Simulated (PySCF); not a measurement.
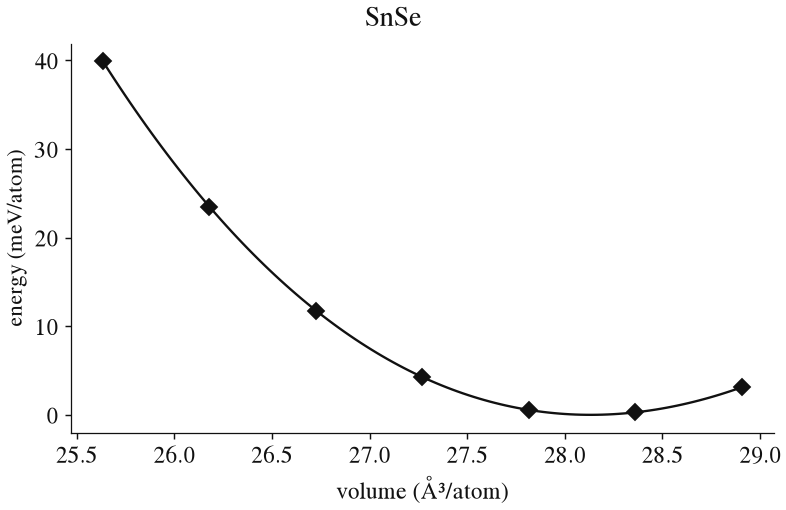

Plotted: energy against volume for SnSe, space group Fm-3m (No. 225).

Structure:
```
CELL_PARAMETERS angstrom
0.00000 3.01000 3.01000
3.01000 0.00000 3.01000
3.01000 3.01000 0.00000
ATOMIC_POSITIONS crystal
Sn 0.00000 0.00000 0.00000
Se 0.50000 0.50000 0.50000
```

Calculation (PySCF 2.14.0): periodic DFT in Gaussian orbitals, no spin polarisation; energies at scaled volumes of the given cell, shape and fractions fixed, counted from the fit's minimum, third-order Birch-Murnaghan fit. Level: PBE.

- k mesh: 7×7×7
- occupations: Fermi–Dirac
- smearing width: 0.05 eV
- potentials: DZVP MOLOPT SR/GTH PBE
- density cutoff: 50 Ha
- program settings: basis Se DZVP-MOLOPT-SR-GTH-q6, basis Sn DZVP-MOLOPT-SR-GTH-q4

This calculation gives: equilibrium volume 28.13 Å³/atom and bulk modulus 49.1 GPa.

Now the level changes from PBE to PBEsol. What happens?

The equilibrium volume falls from 28.13 to 27.40 Å³/atom (−2.6 %) and the bulk modulus rises from 49.1 to 53.5 GPa (+9.0 %).

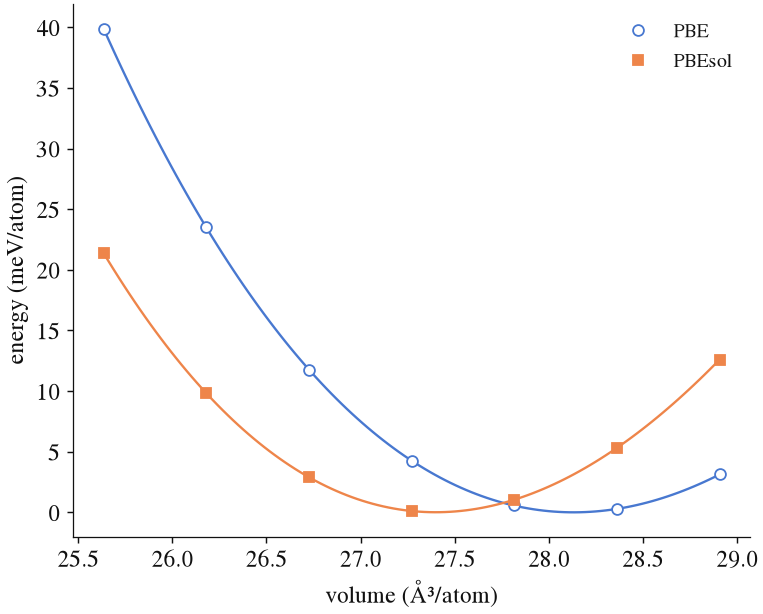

The two results together.

V0 and the bulk modulus come from third-order Birch–Murnaghan fits.

Run times: of two timed runs behind this (inputs of 2 atoms), the shorter needed 3.5 min of wall time and the longer 3.7 min, on 4 threads of Arm Neoverse V2. The hosts were shared, so the times are rough.
